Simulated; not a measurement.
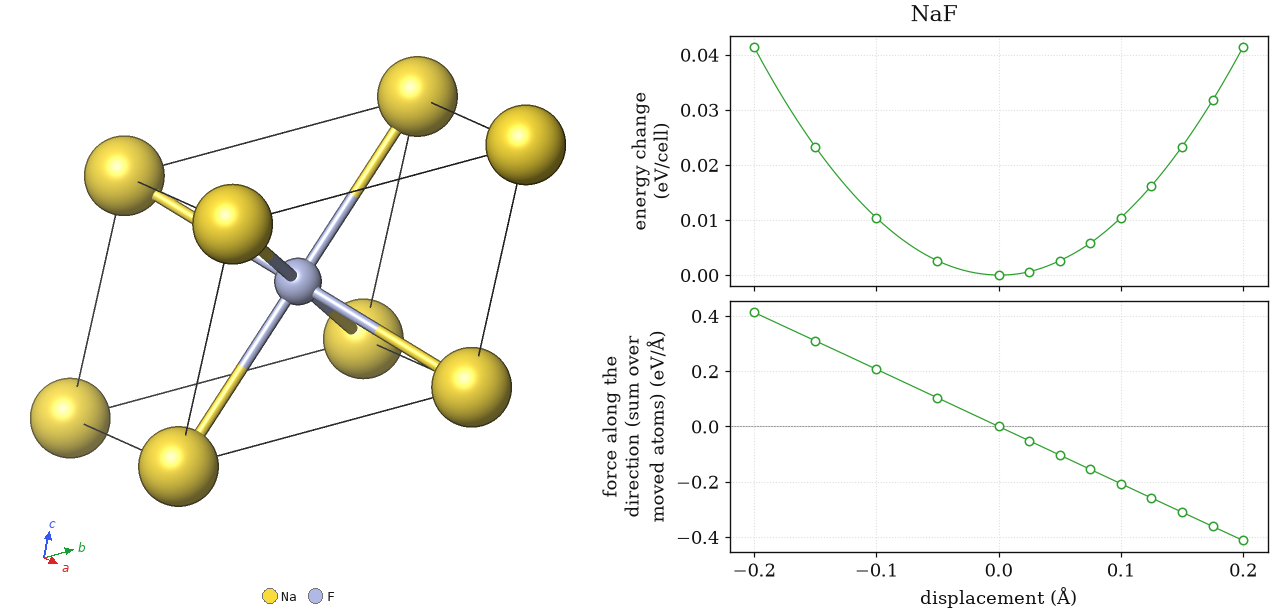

Caption: Energy change and force along the direction (sum over moved atoms) against displacement for NaF, space group Fm-3m (No. 225). The cell is drawn beside the plot.

The points at displacement −0.15, −0.05, 0.1 and 0.2 follow from computed ones by symmetry.

The energy rises on both sides of the starting structure, which is therefore the lowest of these points. The energy change is 0.0414 eV/cell at displacement −0.200 Å and 0.0414 eV/cell at 0.200 Å; the lowest computed point is at displacement 0.000 Å (0.0000 eV/cell), in a single well. The force along the direction (sum over moved atoms) falls from 0.4127 eV/Å at displacement −0.200 Å to −0.4127 eV/Å at 0.200 Å, and changes sign near 0.000 Å. The harmonic force constant k (E = k x²/2 near the start) is 2.07 eV/Å².

Computed with an electronic-structure code: all atoms of one element of a crystal moved along a line, all else fixed, by plane-wave density functional theory with PAW datasets, free energies less that of the undisturbed cell; scalar-relativistic. Level: PBEsol, no spin polarisation.

- wave cutoff: 420 eV
- k mesh: 8×8×8
- occupations: Gaussian
- smearing width: 0.05 eV
- k shift: (0, 0, 0) (mesh steps)
- start: as given
- moved element: Na
- direction: (0.5774, 0.5774, 0.5774) (Cartesian unit vector)

Structure:
```xyz
2
Lattice="0.0000 2.3233 2.3233 2.3233 0.0000 2.3233 2.3233 2.3233 0.0000" Properties=species:S:1:pos:R:3 pbc="T T T"
Na    0.0000    0.0000    0.0000
F     2.3233    2.3233    2.3233
```

Caveats: reference crystal is not relaxed.

Timing: 9 of the runs behind this (PBEsol single point; inputs of 2 atoms) took 0.83 to 3.9 s of wall time each (median 3.4 s), on one thread of Arm Neoverse V1 (where recorded). Some hosts were shared, and the program was a development build.
